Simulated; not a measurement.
# A series of single points on Al2Ru

System: Al2Ru (6 atoms in the cell).
Method: DFT PBEsol, scalar-relativistic, plane waves, PAW, no spin polarisation.

The 7 runs differ only in the geometry, by a shift of atoms along one path in a fixed cell. The shift s is measured from run 4: Al1 moves along the Cartesian direction (0.58, 0.00, 0.81), and Al2, Al3, Al4, Ru5 and Ru6 with it in fixed proportion. The structure derives from a Materials Project entry.

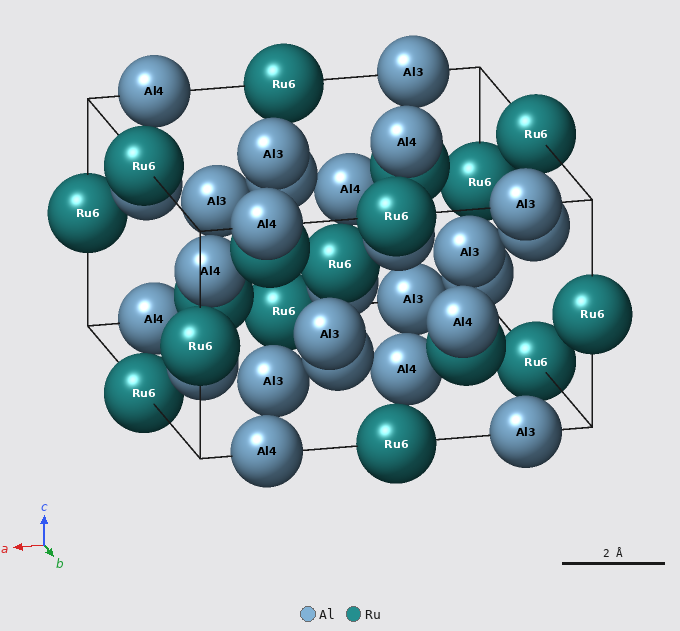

Figure 1. The structure of run 4 (spheres-only view of the cell 4 times as large as that of the calculation, set on its symmetry axes, seen at an oblique angle; atoms are numbered from 1 in the order of the input). An atom can appear more than once, as a periodic image.

**Input of run 4**
```yaml
crystal:
  lattice:
    - [0.0, 3.9876480406, 4.3850793487]
    - [2.3505690924, 0.0, 4.3850793487]
    - [2.3505690924, 3.9876480406, 0.0]
  atoms:
    - { symbol: Al, position: [0.0773594553, 0.4318934058, 0.0805368919] }
    - { symbol: Al, position: [0.410210247, 0.0805368919, 0.4318934058] }
    - { symbol: Al, position: [0.1694631081, 0.839789753, 0.1726405447] }
    - { symbol: Al, position: [0.8181065942, 0.1726405447, 0.839789753] }
    - { symbol: Ru, position: [0.7533183789, 0.7466816211, 0.7466816211] }
    - { symbol: Ru, position: [0.5033183789, 0.4966816211, 0.4966816211] }
basis:
  ecutwfc: 420
kpoints:
  mp_grid: { grid: [10, 10, 10] }
hamiltonian:
  xc: pbesol
scf:
  occupations: { method: gaussian, width: 0.03 }
output:
  forces: true
  stress: true
  eigenvalues: true
```

Command:
```bash
dft run input.yaml --threads 2 --pin off --max-ram 5120MiB --backend cpu --events-out ev --progress --plain --runs-dir out
```

Run 2 differs from it as follows:
```diff
-    - { symbol: Al, position: [0.0773594553, 0.4318934058, 0.0805368919] }
-    - { symbol: Al, position: [0.410210247, 0.0805368919, 0.4318934058] }
-    - { symbol: Al, position: [0.1694631081, 0.839789753, 0.1726405447] }
-    - { symbol: Al, position: [0.8181065942, 0.1726405447, 0.839789753] }
-    - { symbol: Ru, position: [0.7533183789, 0.7466816211, 0.7466816211] }
-    - { symbol: Ru, position: [0.5033183789, 0.4966816211, 0.4966816211] }
+    - { symbol: Al, position: [0.0821256102, 0.3993686676, 0.075770737] }
+    - { symbol: Al, position: [0.4427349852, 0.075770737, 0.3993686676] }
+    - { symbol: Al, position: [0.174229263, 0.8072650148, 0.1678743898] }
+    - { symbol: Al, position: [0.8506313324, 0.1678743898, 0.8072650148] }
+    - { symbol: Ru, position: [0.7433632422, 0.7566367578, 0.7566367578] }
+    - { symbol: Ru, position: [0.4933632422, 0.5066367578, 0.5066367578] }
```

**Results, with one run withheld**

```tsv
run	shift s of Al1 (Å)	free energy per atom, from the lowest run given (meV)	pressure (GPa)	gap on the mesh (eV)	force along the path (eV/Å)
1	−0.2500	28.93	1.02	0.06	1.866
2	−0.1500	?	?	?	?
3	−0.0250	0.00	0.02	0.08	−0.207
4	0.0000	1.30	0.07	0.08	−0.417
5	0.0250	3.48	0.15	0.08	−0.631
6	0.0750	10.61	0.40	0.07	−1.087
7	0.1250	21.74	0.78	0.06	−1.592
```

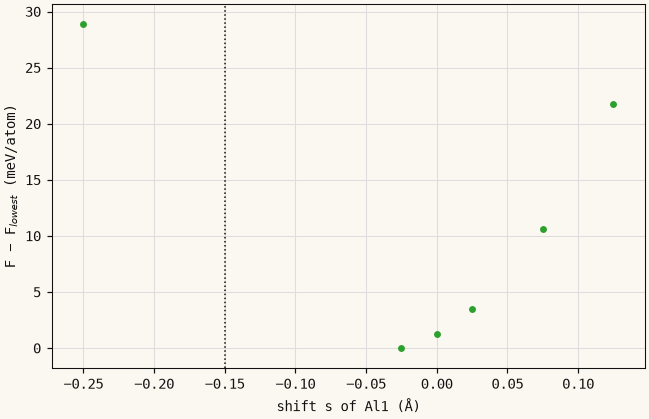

Figure 2. Free energy per atom of the runs given; the dotted line marks run 2.

Estimate the energy of run 2 from the others.

A cubic polynomial in the coordinate, fitted to the 6 runs given, misses them by at most 0.04 meV per atom. With x = s + 0.0083, it reads F = 0.75788 + 55.892 x + 744.02 x² + 126.35 x³ (meV per atom). At run 2 it gives 7.42 meV per atom, and the run itself gives 6.57. The slope of the fit gives a force −dF/ds of 0.884 eV/Å along the path (summed over the atoms that move), and the printed forces give 0.854 eV/Å. The fit has its minimum at s = −0.0462 Å. The fit misses that run by 0.85 meV per atom.

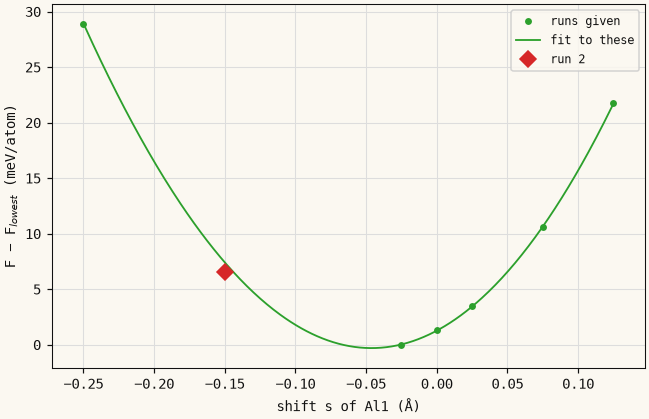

Figure 3. The fit and the withheld run.

**Output, shortened to warnings, some set-up lines, iterations and results (run 2)**
```
Basis set: ecut = 420 eV, 1621 PW (Γ), exchange–correlation on 80×72×64 points (8 copies of the dense FFT grid, shifted against one another)
Symmetry: 4 space group operations
k-points: 171 of 1000 (time reversal used)
Initial density: superposition of atomic densities (neutral atoms: chi_scale 0, normalization atom), corrected by the library's trained network
[...]
SCF iter   1: F=—  HF=-13735.284835 eV  |F-HF|=—  |Δ(HF+E_count)|=         —  Δρ=6.55e-3  dr2=3.78e-2  ethr=1.77e-3  ⟨swp⟩=7.1  Hψ=22802  notcnv=0  defer=1
SCF iter   2: F=—  HF=-13735.278356 eV  |F-HF|=—  |Δ(HF+E_count)|=   6.48e-3  Δρ=1.93e-3  dr2=1.43e-3  ethr=8.60e-5  ⟨swp⟩=3.0  Hψ=9281  notcnv=0  defer=245
SCF iter   3: F=—  HF=-13735.278260 eV  |F-HF|=—  |Δ(HF+E_count)|=   9.61e-5  Δρ=6.09e-4  dr2=8.91e-5  ethr=3.26e-6  ⟨swp⟩=2.3  Hψ=7887  notcnv=0  defer=74
SCF iter   4: F=—  HF=-13735.278276 eV  |F-HF|=—  |Δ(HF+E_count)|=   1.63e-5  Δρ=5.78e-5  dr2=4.47e-6  ethr=2.03e-7  ⟨swp⟩=2.2  Hψ=7216  notcnv=0  defer=74
SCF iter   5: F=—  HF=-13735.278275 eV  |F-HF|=—  |Δ(HF+E_count)|=   1.37e-6  Δρ=1.77e-5  dr2=1.70e-7  ethr=1.01e-8  ⟨swp⟩=2.0  Hψ=6964  notcnv=0  defer=74
SCF iter   6: F=-13735.278275 eV  HF=-13735.278275 eV  |F-HF|=2.12e-9  |Δ(HF+E_count)|=   1.69e-8  Δρ=4.73e-6  dr2=9.41e-9  ethr=2.27e-10  ⟨swp⟩=5.6  Hψ=17378  notcnv=0
SCF 1 converged in 6 iterations: F = -13735.278275 eV  dr2 = 9.41e-9
SCF converged after 6 iterations
Free energy (F): -13735.278275 eV
Harris-Foulkes:  -13735.278275 eV  (|F-HF|=2.12e-9)
Internal energy: -13735.278265 eV  (E = F + TS)
E sigma→0 (E₀):  -13735.278270 eV
Entropy (-TS):   -0.000009 eV (-0.002 meV/atom)
Fermi energy:    14.179392 eV
--- Per-component energies (eV) ---
  E_band       = -288.650873
  E_kinetic    = 1133.996082
  E_local      = -4202.352620  (includes V_loc(G=0)·N_el)
  E_nonlocal   = 733.060362
  E_hartree    = 1554.992980
  E_xc         = -542.224938
  E_vxc        = -601.303345  (∫ρ·V_xc dr)
  E_paw        = -8620.156333  (= ΣΔE_a)
  E_vpaw       = -462.037581  (= ΣTr[D̂ρ^β])
  E_aug_tail   = -0.000396  (compensation charges beyond the density's cutoff)
  E_ewald      = -3793.176551
  E_core_change = 0.583148  (= ΣΔE_core)
  E_smearing   = -0.000009  (= −TS)
  E_closure    = 0.000000  (closes the sum)
  Σ components = -13735.278275   (vs F -13735.278275, Δ=0.00e0)
--- Forces (eV/Å), atoms counted from 1 ---
  atom   1  Al     0.10629432    -0.04873474     0.14578864
  atom   2  Al     0.10629432     0.04873474    -0.14578864
  atom   3  Al     0.10629432     0.04873474     0.14578864
  atom   4  Al     0.10629432    -0.04873474    -0.14578864
  atom   5  Ru    -0.21253541     0.00000000     0.00000000
  atom   6  Ru    -0.21253541    -0.00000000     0.00000000
  max |Σ_I F_I| component: 1.06e-4 eV/Å
--- Stress (GPa, compression-positive) ---
        0.551159      -0.000000       0.000000
       -0.000000       0.056838       0.000000
        0.000000       0.000000       0.163419
  P = ⅓ Tr σ = 0.2571 GPa (2.571 kbar)
```

Run times: 7 timed runs behind this (PBEsol single point; inputs of 6 atoms) needed 8.1 to 9.7 s of wall time each (median 8.4 s), on 2 threads of Intel Xeon 6975P-C (Granite Rapids). The hosts were shared with other jobs. The program was a development build.
